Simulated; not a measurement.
Band-structure calculation, with input and output: SrCd2P2 (part 2 of 2)

Continued. System: SrCd2P2 (P-3m1, 5 atoms in the cell). Method: DFT, HSE06, plane waves, PAW, no spin polarisation; cutoff 420 eV, 6×6×2 k-mesh, fixed occupations. The structure derives from a Materials Project entry. The geometry comes from this level: r2SCAN (a point of a series of strains). It belongs to a series of runs on one base structure; here: hydrostatic strain -1.7%.

### Output, continued
```
--- Per-component energies (eV) ---
  E_band       = -1116.047654
  E_kinetic    = 1399.542377
  E_local      = -8810.745321  (includes V_loc(G=0)·N_el)
  E_nonlocal   = 335.550053
  E_hartree    = 3986.650817
  E_xc         = -523.084102
  E_vxc        = -581.854254  (∫ρ·V_xc dr)
  E_exx        = -215.977394  (= α·E_x^exact, valence–valence)
  E_paw        = -11924.671906  (= ΣΔE_a)
  E_vpaw       = -999.887779  (= ΣTr[D̂ρ^β])
  E_aug_tail   = 0.000031  (compensation charges beyond the density's cutoff)
  E_ewald      = -5824.242034
  E_core_change = -1.727330  (= ΣΔE_core)
  E_smearing   = -0.000000  (= −TS)
  E_closure    = 0.000000  (closes the sum)
  Σ components = -21578.704808   (vs F -21578.704808, Δ=0.00e0)
--- Forces (eV/Å), atoms counted from 1 ---
  atom   1  Sr    -0.00000000     0.00000000     0.00000000
  atom   2  Cd    -0.00000000     0.00000000     0.00005492
  atom   3  Cd     0.00000000    -0.00000000    -0.00005492
  atom   4  P     -0.00000000    -0.00000000     0.00810018
  atom   5  P     -0.00000000     0.00000000    -0.00810018
  max |Σ_I F_I| component: 3.70e-17 eV/Å
--- Stress (GPa, compression-positive) ---
        3.579796       0.000000      -0.000000
        0.000000       3.579796      -0.000000
        0.000000      -0.000000       3.032583
  P = ⅓ Tr σ = 3.3974 GPa (33.974 kbar)
--- Band table (eV; the first three rows and the last of 14) ---
  k-point 0: bands = ["-98.0561", "-98.0545", "-57.7843", "-57.7743", "-57.7696", "-57.7696", "-57.7617", "-57.7617", "-27.6418", "-8.6051", "-8.3765", "-8.3765", "-2.4975", "-1.9471", "-0.5565", "-0.5565", "-0.5198", "-0.5198", "-0.1522", "-0.1522", "0.0159", "0.2102", "0.2102", "0.5389", "4.4997", "8.4524", "8.4524", "9.6493", "9.7732", "9.7732", "11.4542", "11.6643", "12.9813", "13.5363", "13.5363"]
  k-point 1: bands = ["-98.0561", "-98.0545", "-57.7843", "-57.7743", "-57.7696", "-57.7696", "-57.7617", "-57.7617", "-27.6418", "-8.6099", "-8.3765", "-8.3765", "-2.2256", "-2.0725", "-0.5632", "-0.5632", "-0.5117", "-0.5117", "-0.1458", "-0.1458", "0.0422", "0.0549", "0.2013", "0.2013", "5.6741", "7.7965", "8.9296", "8.9296", "9.0848", "9.0848", "11.6303", "12.4610", "13.6391", "13.6391", "14.7876"]
  k-point 2: bands = ["-98.0560", "-98.0546", "-57.7840", "-57.7760", "-57.7698", "-57.7680", "-57.7617", "-57.7615", "-27.6386", "-8.5829", "-8.4463", "-8.3898", "-2.3206", "-1.9401", "-0.5141", "-0.5016", "-0.4788", "-0.4517", "-0.1837", "-0.1560", "0.0134", "0.1325", "0.2058", "0.6966", "4.8531", "7.1688", "8.1243", "8.2130", "9.2716", "9.3009", "12.2235", "12.4499", "13.5237", "14.1692", "14.2580"]
  k-point 13: bands = ["-98.0553", "-98.0553", "-57.7814", "-57.7814", "-57.7706", "-57.7635", "-57.7635", "-57.7601", "-27.6275", "-8.5564", "-8.5564", "-8.5042", "-1.8915", "-1.8915", "-0.4498", "-0.3156", "-0.2627", "-0.2627", "-0.1743", "-0.0881", "-0.0881", "0.0981", "1.0043", "1.0043", "4.8090", "4.8090", "6.1337", "7.0280", "7.9359", "7.9359", "12.8790", "12.8790", "14.9061", "14.9115", "15.1211"]
```

### File bands.tsv
```
# k_distance	band_0	band_1	band_2	band_3	band_4	band_5	band_6	band_7	band_8	band_9	band_10	band_11	band_12	band_13	band_14	band_15	band_16	band_17	band_18	band_19	band_20	band_21	band_22	band_23	band_24	band_25	band_26	band_27	band_28	band_29	band_30	band_31	band_32	band_33	band_34
# fermi_ev = 9.773186
# lock_threshold_ev = 1e-6
# [0, 0, 0] at k_distance = 0.000000
# [0.5, 0, 0] at k_distance = 0.847219
# [0.3333333333, 0.3333333333, 0] at k_distance = 1.336361
# [0, 0, 0.5] at k_distance = 2.408156
# [0.5, 0, 0.5] at k_distance = 3.255375
# [0.3333333333, 0.3333333333, 0.5] at k_distance = 3.744517
# levels_relative_to = fermi_ev
# free_energy_ev = -21578.704808
# largest_residual_norms_ev = 2.064e-4 2.504e-4 6.718e-5 7.193e-5 6.699e-5 7.172e-5 7.436e-5 7.383e-5 1.085e-4 2.444e-4 2.732e-4 3.806e-4 1.069e-3 9.670e-4 2.571e-3 2.178e-3 1.920e-3 1.983e-3 2.103e-3 1.858e-3 1.992e-3 2.304e-3 1.762e-3 1.729e-3 8.721e-4 9.599e-4 6.825e-4 2.588e-3 1.056e-3 1.058e-3 1.468e-3 1.500e-3 1.119e-3 2.483e-3 1.919e-3
0.000000	-107.829268	-107.827722	-67.557477	-67.547457	-67.542785	-67.542785	-67.534934	-67.534934	-37.414954	-18.378271	-18.149720	-18.149720	-12.270684	-11.720299	-10.329727	-10.329727	-10.292983	-10.292983	-9.925414	-9.925414	-9.757280	-9.562975	-9.562975	-9.234244	-5.273469	-1.320761	-1.320761	-0.123921	0.000000	0.000000	1.680993	1.891081	3.208072	3.763080	3.763080
0.847219	-107.828778	-107.828253	-67.555711	-67.553227	-67.543582	-67.538376	-67.534875	-67.533966	-37.402298	-18.418310	-18.286331	-18.202364	-11.779979	-11.611683	-10.202542	-10.148962	-10.034649	-9.990049	-9.983102	-9.895571	-9.844253	-9.577176	-8.986605	-8.928039	-5.492150	-4.331595	-2.852997	-2.270172	-2.200091	-1.485374	1.884785	3.636932	3.894567	5.763538	6.043863
1.336361	-107.828504	-107.828504	-67.554616	-67.554616	-67.543772	-67.536647	-67.536647	-67.533316	-37.400714	-18.330414	-18.330414	-18.277549	-11.668511	-11.668511	-10.243780	-10.091009	-10.038993	-10.038993	-9.934950	-9.853147	-9.853147	-9.645644	-8.748206	-8.748206	-4.851563	-4.851563	-4.163592	-2.285560	-2.285560	-1.974014	3.735041	4.033343	4.033343	4.887839	4.887839
2.408156	-107.829251	-107.827726	-67.557471	-67.547489	-67.542778	-67.542778	-67.534918	-67.534918	-37.414948	-18.383130	-18.149725	-18.149725	-11.998743	-11.845643	-10.336357	-10.336357	-10.284932	-10.284932	-9.918983	-9.918983	-9.730957	-9.718242	-9.571930	-9.571930	-4.099136	-1.976695	-0.843553	-0.843553	-0.688423	-0.688423	1.857084	2.687768	3.865878	3.865878	5.014366
3.255375	-107.828774	-107.828260	-67.555697	-67.553243	-67.543584	-67.538374	-67.534877	-67.533972	-37.402297	-18.416663	-18.286385	-18.202528	-11.750406	-11.645569	-10.210041	-10.128540	-10.033254	-10.030274	-9.983425	-9.894478	-9.857334	-9.568289	-8.990054	-8.881523	-5.223134	-5.099160	-2.665091	-2.550484	-1.100579	-1.029228	2.055546	2.724839	3.097381	3.793545	5.244253
3.744517	-107.828519	-107.828519	-67.554618	-67.554618	-67.543792	-67.536661	-67.536661	-67.533317	-37.400717	-18.329620	-18.329620	-18.277356	-11.664647	-11.664647	-10.222998	-10.088789	-10.035920	-10.035920	-9.947479	-9.861260	-9.861260	-9.675054	-8.768913	-8.768913	-4.964229	-4.964229	-3.639454	-2.745143	-1.837280	-1.837280	3.105812	3.105812	5.132941	5.138317	5.347939
```

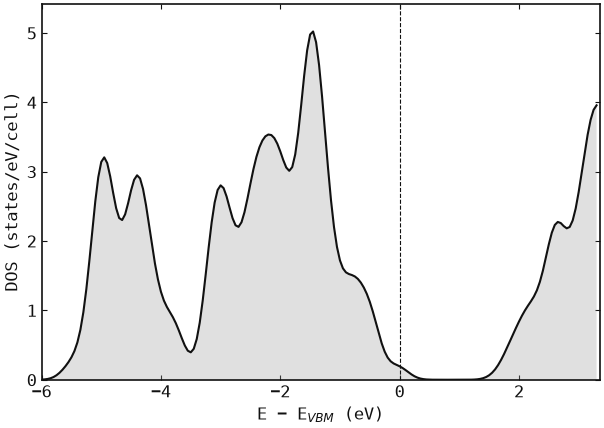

Figure 1. Density of states (the curve is built from the levels of the k mesh with Gaussians 0.4 eV wide, which also blur the band edges), with energies from the valence-band top. There is a gap of 1.68 eV on the k-point mesh. Small ripples come from the finite k-point mesh.

This output came from the following input.

### Input
```yaml
crystal:
  lattice:
    - [4.2817727872, 0.0, 0.0]
    - [-2.1408863936, 3.708124007, 0.0]
    - [0.0, 0.0, 7.1751699196]
  atoms:
    - { symbol: Sr, position: [0.0, 0.0, 0.0] }
    - { symbol: Cd, position: [0.3333333333, 0.6666666667, 0.6349076436] }
    - { symbol: Cd, position: [0.6666666667, 0.3333333333, 0.3650923564] }
    - { symbol: P, position: [0.6666666667, 0.3333333333, 0.7482687214] }
    - { symbol: P, position: [0.3333333333, 0.6666666667, 0.2517312786] }
kpoints:
  mp_grid: { grid: [6, 6, 2] }
  band_path:
    path:
      - [0.0, 0.0, 0.0]
      - [0.5, 0.0, 0.0]
      - [0.3333333333, 0.3333333333, 0.0]
      - [0.0, 0.0, 0.5]
      - [0.5, 0.0, 0.5]
      - [0.3333333333, 0.3333333333, 0.5]
    npoints: 1
hamiltonian:
  xc: hse06
scf:
  occupations: { method: fixed }
  n_extra_bands: 5
output:
  forces: true
  stress: true
  eigenvalues: true
```

Launched with:
```bash
dft run input.yaml --threads 4 --pin off --max-ram 4608MiB --backend cpu --events-out ev --progress --plain --runs-dir out
```

### Summary

```json
{"quantity": "outcome", "value": "converged"}
{"quantity": "space group (tolerance 0.01 Å)", "value": "P-3m1 (164)"}
{"quantity": "electrons treated", "value": "60"}
{"quantity": "free energy", "value": "−21578.7048 eV"}
{"quantity": "Fermi energy", "value": "9.773 eV"}
{"quantity": "gap on the k-point mesh", "value": "1.68 eV"}
{"quantity": "pressure", "value": "3.40 GPa"}
{"quantity": "largest force (length of the vector)", "value": "0.008 eV/Å"}
{"quantity": "hardware", "value": "4 threads of Arm Neoverse V1, 24 GiB of memory available, shared host"}
{"quantity": "wall time", "value": "58 s (CPU time 3.5 min)"}
{"quantity": "peak memory", "value": "2 GiB"}
```

The program warns: the exchange loop's threshold is looser than advised for the stress; the SCF threshold is looser than advised for the printed stress.
